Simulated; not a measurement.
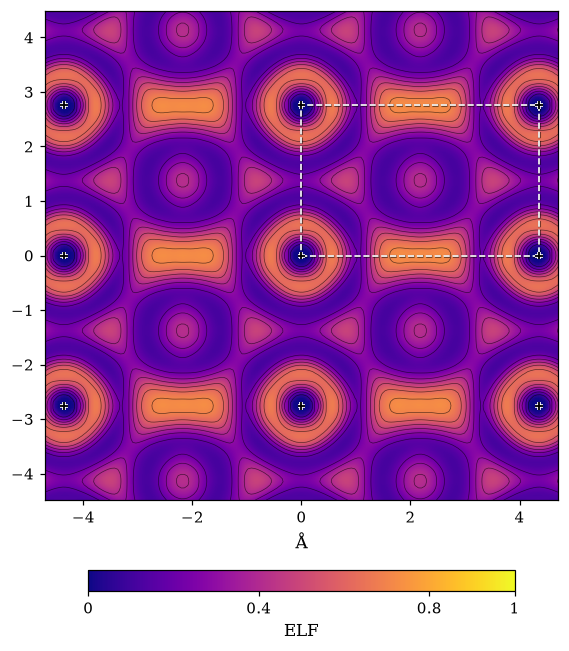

The ELF on a plane through atoms (crosses mark nuclei in the plane).

Computed with an electronic-structure code, DFT r2SCAN, scalar-relativistic, plane waves, PAW.

Candidates:
A. Ti, a = 2.76 Å, b = 2.76 Å, c = 4.36 Å, α = 90.00°, β = 90.00°, γ = 120.00°. Space group P6₃/mmc; computed pressure about 30 GPa in this cell; computed without spin polarisation.
B. TaRu, a = 3.31 Å, b = 5.21 Å, c = 4.16 Å, α = 90.00°, β = 90.00°, γ = 90.00°. Space group Cmmm; a structure from a database of computed crystals, not necessarily the ambient phase; changed on purpose from its base cell (strain +0.1125 x Voigt [0, 1, 0, 0, 0, 0], atoms carried along); computed pressure about −21 GPa in this cell; computed without spin polarisation.
C. Cu, a = 2.90 Å, b = 2.90 Å, c = 2.74 Å, α = 90.00°, β = 90.00°, γ = 90.00°. Space group I4/mmm; a structure from a database of computed crystals, not necessarily the ambient phase; computed without spin polarisation.

**Which candidate gave the map?**

Candidate A: Ti on the (11̄0) plane of the conventional cell, which holds Ti. Ti–Ti (2.76 Å): the ELF is about 0.25 at the midpoint; no shared electron pair shows on this line.

Time and hardware: 3 timed runs behind this needed 53 s to 2.1 min of wall time each, on one thread of Intel Xeon at 2.5 GHz (Skylake/Cascade Lake) or Intel Xeon at 2.7 GHz. Launch command: `dft run input.yaml --threads 1 --pin off --max-ram 2560MiB --backend cpu --events-out ev --progress --plain --runs-dir out`. The hosts were shared, so the times are rough. The program was a development build.
